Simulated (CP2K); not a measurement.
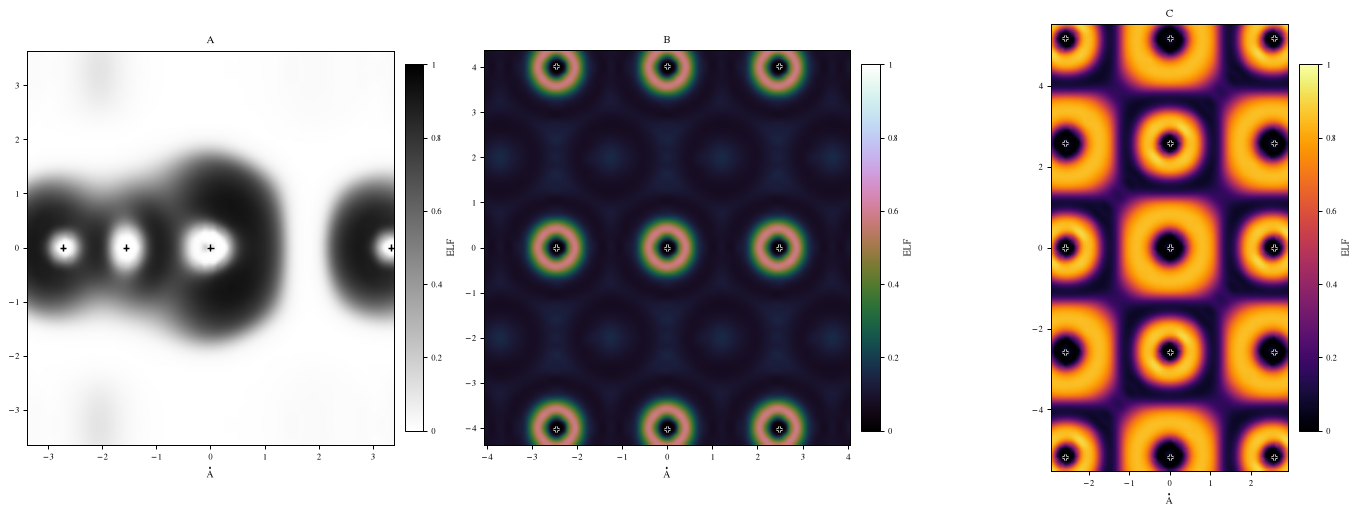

The ELF of 3 systems, each on a plane through atoms (crosses mark nuclei in the plane).

The calculation used Kohn-Sham DFT of a periodic cell, PBE, GTH-PBE with UZH-TZVP basis (CP2K).

System 1: CSO, the (11̄0) plane of the conventional cell. Space group R3m; a structure from a database of computed crystals, not necessarily the ambient phase; not relaxed (largest force 0.5 eV/Å).

System 2: ScS, the (010) plane of the conventional cell. Space group Fm-3m; computed pressure about 3 GPa in this cell.

```yaml
crystal:
  lattice:
    - [3.65291, 2.10901, -2.98259]
    - [0.00000, 4.21802, 2.98259]
    - [3.65291, -2.10901, 2.98259]
  atoms:
    - { symbol: Sc, position: [0.00000, 0.50000, 0.00000] }
    - { symbol: Sc, position: [0.00000, 0.00000, 0.50000] }
    - { symbol: Sc, position: [0.50000, 0.00000, 0.00000] }
    - { symbol: Sc, position: [0.50000, 0.50000, 0.50000] }
    - { symbol: S, position: [0.00000, 0.00000, 0.00000] }
    - { symbol: S, position: [0.00000, 0.50000, 0.50000] }
    - { symbol: S, position: [0.50000, 0.50000, 0.00000] }
    - { symbol: S, position: [0.50000, 0.00000, 0.50000] }
```

System 3: Co, the (100) plane of the conventional cell. Space group P6₃/mmc; a structure from a database of computed crystals, not necessarily the ambient phase; computed pressure about 7 GPa in this cell; spin-polarised.

```xyz
2
Lattice="2.4720 0.0000 0.0000 -1.2360 2.1408 0.0000 0.0000 0.0000 4.0211" Properties=species:S:1:pos:R:3 pbc="T T T"
Co    1.2360    0.7136    3.0159
Co    0.0000    1.4272    1.0053
```

> Match each panel to its system.

Panel A is system 1, CSO: the plane holds S, O and C. C–O (1.18 Å): the ELF peaks at about 0.85 between the atoms (inside overlapping core regions, so only a guide) (a short, multiple covalent bond). Panel B is system 3, Co: the plane holds Co. Co–Co (2.47 Å): the ELF is about 0.10 at the midpoint. Panel C is system 2, ScS: the plane holds Sc and S. Sc–S (2.58 Å): the ELF peaks at about 0.85 in the valence shell of S, 0.8 Å from its nucleus, and is about 0.30 at the midpoint (no localised pair shows between them).

Timing: 3 timed runs behind this (PBE single point; inputs of 2 to 3 atoms) took 13 s to 4.3 min of wall time each, on one thread of Arm Neoverse V1 or Arm Neoverse V2. Launch command of the longest: `OMP_NUM_THREADS=1 cp2k.psmp -i co_scf.inp -o co_scf.out`. The hosts were shared, so the times are rough.
